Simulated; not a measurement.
# LiBr: a changed input and its effect

System: LiBr (P6₃mc, 4 atoms in the cell).
Method of the first run: DFT r2SCAN, scalar-relativistic, plane waves, PAW, no spin polarisation.

The structure derives from a Materials Project entry. Text and figures count atoms from 1; the logs count them from 0 in places.

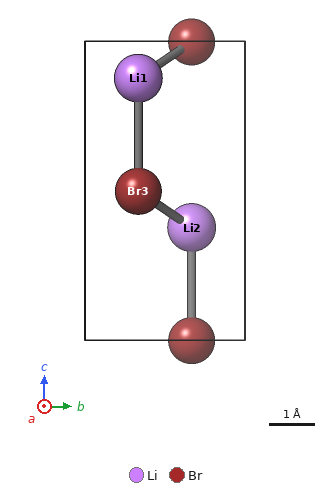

Fig. 1: The structure as given in the input (ball-and-stick view of the cell of the calculation, along the a axis; atoms are numbered from 1 in the order of the input).

### Input file, the first run
```yaml
crystal:
  lattice:
    - [4.1799449295, 0.0, 0.0]
    - [-2.0899724647, 3.6199384954, 0.0]
    - [0.0, 0.0, 6.7580825516]
  atoms:
    - { symbol: Li, position: [0.66666667, 0.33333333, 0.87687524] }
    - { symbol: Li, position: [0.33333333, 0.66666667, 0.37687524] }
    - { symbol: Br, position: [0.66666667, 0.33333333, 0.49812276] }
    - { symbol: Br, position: [0.33333333, 0.66666667, 0.99812276] }
basis:
  ecutwfc: 500
kpoints:
  mp_grid: { grid: [6, 6, 4] }
hamiltonian:
  xc: r2scan
scf:
  occupations: { method: gaussian, width: 0.02 }
output:
  forces: true
  stress: true
  eigenvalues: true
```

Launched with:
```bash
dft run input.yaml --threads 1 --pin off --max-ram 1331MiB --backend cpu --events-out ev --progress --plain --runs-dir out
```

Hardware: 1 thread of an x86-64 CPU, shared host.

### Output, shortened to warnings, some set-up lines, iterations and results (the first run)
```
Basis set: ecut = 500 eV, 2599 PW (Γ), exchange–correlation on 128×128×200 points (64 copies of the dense FFT grid, shifted against one another)
Symmetry: 12 space group operations
k-points: 21 of 144 (time reversal used)
Initial density: superposition of atomic densities (neutral atoms: chi_scale 0, normalization atom), corrected by the library's trained network
[...]
SCF iter   1: F=—  HF=-6002.914464 eV  |F-HF|=—  |Δ(HF+E_count)|=         —  Δρ=2.09e-3  dr2=5.05e-3  dr2_τ=5.75e-3  ethr=1.77e-3  ⟨swp⟩=7.7  Hψ=1961  notcnv=0
SCF iter   2: F=—  HF=-6002.952178 eV  |F-HF|=—  |Δ(HF+E_count)|=   3.77e-2  Δρ=1.17e-3  dr2=1.69e-3  dr2_τ=4.50e-5  ethr=2.53e-5  ⟨swp⟩=3.0  Hψ=840  notcnv=0
SCF iter   3: F=—  HF=-6002.952543 eV  |F-HF|=—  |Δ(HF+E_count)|=   3.65e-4  Δρ=1.44e-4  dr2=2.91e-5  dr2_τ=6.87e-6  ethr=8.45e-6  ⟨swp⟩=3.0  Hψ=588  notcnv=0
SCF iter   4: F=—  HF=-6002.952602 eV  |F-HF|=—  |Δ(HF+E_count)|=   5.91e-5  Δρ=4.27e-5  dr2=2.07e-6  dr2_τ=2.07e-7  ethr=1.45e-7  ⟨swp⟩=2.0  Hψ=557  notcnv=0
SCF iter   5: F=—  HF=-6002.952603 eV  |F-HF|=—  |Δ(HF+E_count)|=   7.25e-7  Δρ=8.53e-6  dr2=1.32e-7  dr2_τ=1.16e-8  ethr=1.04e-8  ⟨swp⟩=2.0  Hψ=442  notcnv=0
SCF iter   6: F=-6002.952603 eV  HF=-6002.952603 eV  |F-HF|=1.21e-8  |Δ(HF+E_count)|=   8.32e-8  Δρ=2.70e-6  dr2=9.40e-9  dr2_τ=6.13e-10  ethr=5.00e-10  ⟨swp⟩=5.8  Hψ=1393  …
SCF 1 converged in 6 iterations: F = -6002.952603 eV  dr2 = 9.40e-9
SCF converged after 6 iterations
Free energy (F): -6002.952603 eV
Harris-Foulkes:  -6002.952603 eV  (|F-HF|=1.21e-8)
Internal energy: -6002.952603 eV  (E = F + TS)
E sigma→0 (E₀):  -6002.952603 eV
Fermi energy:    2.463339 eV
--- Per-component energies (eV) ---
  E_band       = -249.881912
  E_kinetic    = 312.769164
  E_local      = -763.660685  (includes V_loc(G=0)·N_el)
  E_nonlocal   = 73.443141
  E_hartree    = 214.096549
  E_xc         = -524.003284
  E_vxc        = -261.266125  (∫ρ·V_xc dr)
  E_paw        = -4583.934067  (= ΣΔE_a)
  E_vpaw       = -53.106287  (= ΣTr[D̂ρ^β])
  E_aug_tail   = -0.000197  (compensation charges beyond the density's cutoff)
  E_vtau       = 13.746012  (kinetic-family band-sum trace: ∫τ·v_τ [+ j·A + Jᵃ·Aᵃ] dr)
  E_ewald      = -731.346835
  E_core_change = -0.316387  (= ΣΔE_core)
  E_smearing   = -0.000000  (= −TS)
  E_closure    = -0.000000  (closes the sum)
  Σ components = -6002.952603   (vs F -6002.952603, Δ=0.00e0)
--- Forces (eV/Å), atoms counted from 1 ---
  atom   1  Li     0.00000000    -0.00000000    -0.00400407
  atom   2  Li    -0.00000000     0.00000000    -0.00400407
  atom   3  Br    -0.00000000     0.00000000     0.00405124
  atom   4  Br     0.00000000    -0.00000000     0.00405124
  max |Σ_I F_I| component: 9.43e-5 eV/Å
--- Stress (GPa, compression-positive) ---
       -0.386068       0.000000       0.000000
        0.000000      -0.386068       0.000000
        0.000000       0.000000      -0.498442
  P = ⅓ Tr σ = -0.4235 GPa (-4.235 kbar)
```

For the second run the input was changed thus:
```diff
-  mp_grid: { grid: [6, 6, 4] }
+  mp_grid: { grid: [6, 5, 5] }
+  max_iter: 60
```

What does this change do to the results?

The free energy of the second run is 0.01 meV per atom higher, which comes mainly from the change of mesh; a solver setting shouldn't move a converged energy. The number of SCF iterations is the same. The irreducible k-points go from 21 to 48.

### Output, shortened to warnings, some set-up lines, iterations and results (the second run)
```
Warning: crystal.symmetry: narrowed to the stabiliser of the k-point mesh — unitary ops 12 → 2; excluded 10 operations that carry a point of the 6×5×5 mesh (shift [0, 0, 0]) off the mesh (the run samples exactly the mesh kpoints.mp_grid names, as under crystal.symmetry.detect: false, and its converged state has the mesh's symmetry, not the crystal's; ε∞, the Born charges and the force constants …
Basis set: ecut = 500 eV, 2599 PW (Γ), exchange–correlation on 128×128×200 points (64 copies of the dense FFT grid, shifted against one another)
Symmetry: 2 space group operations
k-points: 48 of 150 (time reversal used)
Initial density: superposition of atomic densities (neutral atoms: chi_scale 0, normalization atom), corrected by the library's trained network
[...]
SCF iter   1: F=—  HF=-6002.914515 eV  |F-HF|=—  |Δ(HF+E_count)|=         —  Δρ=2.10e-3  dr2=5.08e-3  dr2_τ=5.74e-3  ethr=1.77e-3  ⟨swp⟩=7.8  Hψ=4521  notcnv=0
SCF iter   2: F=—  HF=-6002.952128 eV  |F-HF|=—  |Δ(HF+E_count)|=   3.76e-2  Δρ=1.17e-3  dr2=1.68e-3  dr2_τ=4.44e-5  ethr=2.54e-5  ⟨swp⟩=3.0  Hψ=1920  notcnv=0
SCF iter   3: F=—  HF=-6002.952495 eV  |F-HF|=—  |Δ(HF+E_count)|=   3.67e-4  Δρ=1.47e-4  dr2=3.11e-5  dr2_τ=6.60e-6  ethr=8.42e-6  ⟨swp⟩=3.0  Hψ=1344  notcnv=0
SCF iter   4: F=—  HF=-6002.952551 eV  |F-HF|=—  |Δ(HF+E_count)|=   5.54e-5  Δρ=4.40e-5  dr2=2.16e-6  dr2_τ=2.14e-7  ethr=1.55e-7  ⟨swp⟩=2.0  Hψ=1249  notcnv=0
SCF iter   5: F=—  HF=-6002.952551 eV  |F-HF|=—  |Δ(HF+E_count)|=   7.44e-7  Δρ=7.57e-6  dr2=1.12e-7  dr2_τ=8.37e-9  ethr=1.08e-8  ⟨swp⟩=2.0  Hψ=973  notcnv=0
SCF iter   6: F=-6002.952551 eV  HF=-6002.952551 eV  |F-HF|=1.21e-8  |Δ(HF+E_count)|=   9.18e-8  Δρ=2.55e-6  dr2=8.91e-9  dr2_τ=4.47e-10  ethr=5.00e-10  ⟨swp⟩=6.0  Hψ=3147  …
SCF 1 converged in 6 iterations: F = -6002.952551 eV  dr2 = 8.91e-9
SCF converged after 6 iterations
Free energy (F): -6002.952551 eV
Harris-Foulkes:  -6002.952551 eV  (|F-HF|=1.21e-8)
Internal energy: -6002.952551 eV  (E = F + TS)
E sigma→0 (E₀):  -6002.952551 eV
Fermi energy:    2.463365 eV
--- Per-component energies (eV) ---
  E_band       = -249.881299
  E_kinetic    = 312.769731
  E_local      = -763.661462  (includes V_loc(G=0)·N_el)
  E_nonlocal   = 73.443117
  E_hartree    = 214.097051
  E_xc         = -524.003553
  E_vxc        = -261.266483  (∫ρ·V_xc dr)
  E_paw        = -4583.934017  (= ΣΔE_a)
  E_vpaw       = -53.106231  (= ΣTr[D̂ρ^β])
  E_aug_tail   = -0.000197  (compensation charges beyond the density's cutoff)
  E_vtau       = 13.746034  (kinetic-family band-sum trace: ∫τ·v_τ [+ j·A + Jᵃ·Aᵃ] dr)
  E_ewald      = -731.346835
  E_core_change = -0.316387  (= ΣΔE_core)
  E_smearing   = -0.000000  (= −TS)
  E_closure    = -0.000000  (closes the sum)
  Σ components = -6002.952551   (vs F -6002.952551, Δ=0.00e0)
--- Forces (eV/Å), atoms counted from 1 ---
  atom   1  Li    -0.00004156    -0.00002066    -0.00397210
  atom   2  Li     0.00004156     0.00002066    -0.00397210
  atom   3  Br    -0.00004937    -0.00002053     0.00401871
  atom   4  Br     0.00004937     0.00002053     0.00401871
  max |Σ_I F_I| component: 9.32e-5 eV/Å
--- Stress (GPa, compression-positive) ---
       -0.385884      -0.001006       0.000000
       -0.001006      -0.384906      -0.000000
        0.000000      -0.000000      -0.498624
  P = ⅓ Tr σ = -0.4231 GPa (-4.231 kbar)
```

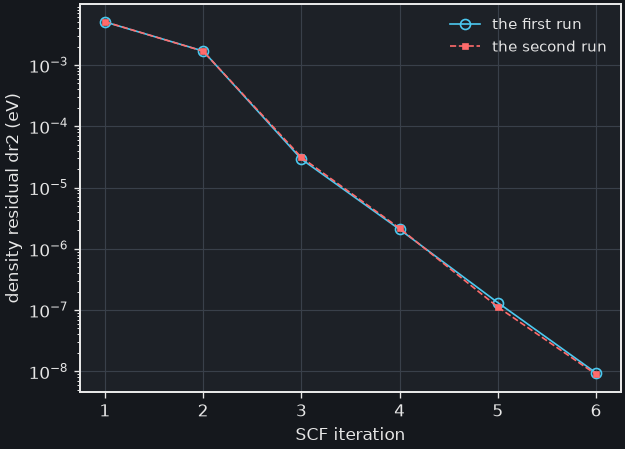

Fig. 2: Convergence of the two runs: density residual dr2 against the SCF iteration. The first run takes 6 iterations in all, and the second run takes 6.

### The two runs side by side

```csv
quantity,the first run,the second run
outcome,converged,converged
free energy per atom (eV),−1500.7382,−1500.7381
gap on the mesh (eV),5.59,5.59
pressure (GPa),−0.42,−0.42
largest force (eV/Å),0.004,0.004
SCF iterations,6,6
irreducible k-points,21,48
plane waves at Γ,2599,2599
wall time (shared host),10 s,24 s
```

For the second run: A setting was made wrong on purpose: a mesh that breaks the symmetry (`kpoints.mp_grid.grid`). It hardly changed the energy here: the run converged to that of the sound run within 1 meV per atom. Warnings: the k-point mesh lowers the symmetry that the run can use.
